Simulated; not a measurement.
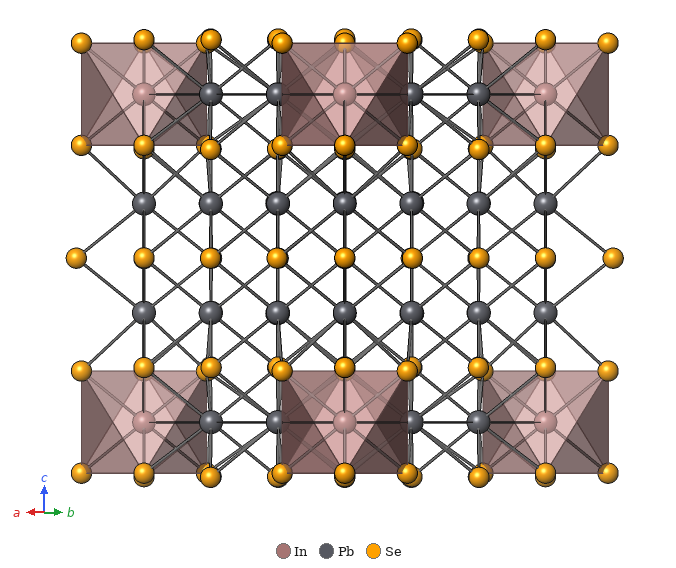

Polyhedral representation of a periodic structure, projected along [110]. Atoms at the boundary of the simulation cell (the box) are drawn once for each face, edge or corner they touch. A few atoms beyond the faces are included.

Unit-cell dimensions: a = 12.985 Å, b = 12.985 Å, c = 12.985 Å, α = 60.00°, β = 60.00°, γ = 60.00°.

The composition is InPb$_{26}$Se$_{27}$.

> Which Bravais lattice does it have?

Face-centred cubic.

> Describe the environment of the In atoms.

Six Se in an octahedral arrangement at about 2.9 Å.

> What is the coordination of Pb?

Each Pb has six Se in a distorted octahedral arrangement at about 3.0 to 3.2 Å.

> What kind of network do the bonds form?

The bonds build a three-dimensional framework.

> Name the polyhedra and say how they connect.

The polyhedra are InSe6 octahedra; they share no atoms with one another.

The cell started as a measured structure from the Crystallography Open Database, repeated into a supercell with a point defect put in. The atoms were relaxed in a fixed cell with the program, DFT, PBE, plane-wave PAW, scalar-relativistic.

Run time: a run of the calculation behind this (54 atoms in its input) needed 6 min of wall time on 4 threads of Arm Neoverse V1, with a peak memory of 7.7 GiB. Command: `dft run input.yaml --threads 4 --pin off --max-ram 10240MiB --backend cpu --events-out ev --progress --plain --runs-dir out`. The host was shared with other jobs. The program was a development build.
